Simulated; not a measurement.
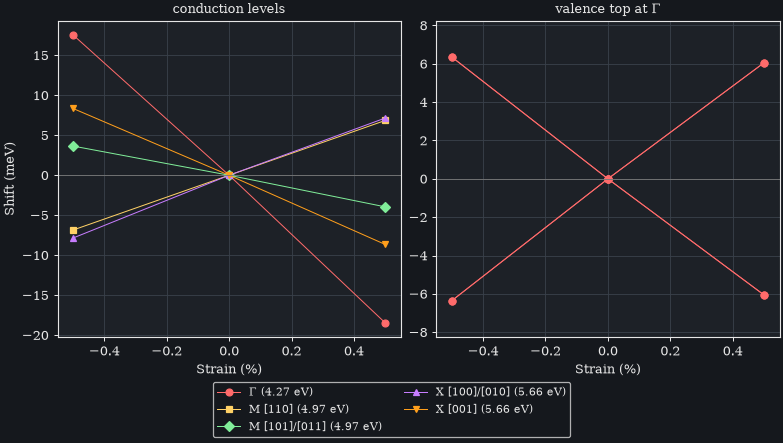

Shifts of the lowest conduction level at the points named, against the centre of the valence top at Γ (unstrained energies in the legend), and the splitting of that top about its centre. Directions are on the cubic axes.

System: CsCl-type CsBr, space group Pm-3m, 2 atoms in the cell, in a cell relaxed beforehand; cubic a = 4.240 Å. Here the cell is stretched along z by ±0.5 %, with x and y held, and the atoms are carried along without relaxing. Computed with an electronic-structure code: PBEsol, built-in PAW set, spin-orbit coupling, no magnetisation, 6×6×6 k mesh, 420 eV cutoff, fixed occupations.

> How fast does each conduction level move?

For each 1 % of strain: −36 meV at Γ, +14 meV at M [110], −8 meV at M [101]/[011], +15 meV at X [100]/[010] and −17 meV at X [001].

> How do the M points split?

M [110] moves by +21 meV against M [101]/[011] for each 1 %.

> What shear deformation potential follows for the X levels?

For the X levels E[001] − E[100] = Ξu (εzz − εxx), and the splitting is −32 meV for 1 %, so Ξu = −3.2 eV.

> How does the valence top split?

The fourfold valence top splits at 25 meV for each 1 % of strain, into two pairs, which gives |b| = 1.24 eV from a splitting of 2|b| (εzz − εxx).

The PAW data sets were made with another functional. LDA, GGA and most meta-GGA functionals understate gaps.

Run times: 3 timed runs behind this (inputs of 2 atoms) needed 10 to 16 s of wall time each, on one thread of Arm Neoverse V2. Launch command: `dft run input.yaml --threads 1 --pin off --max-ram 3072MiB --backend cpu --events-out ev --progress --plain --runs-dir out`. The hosts were shared, so the times are rough. The program was a development build.
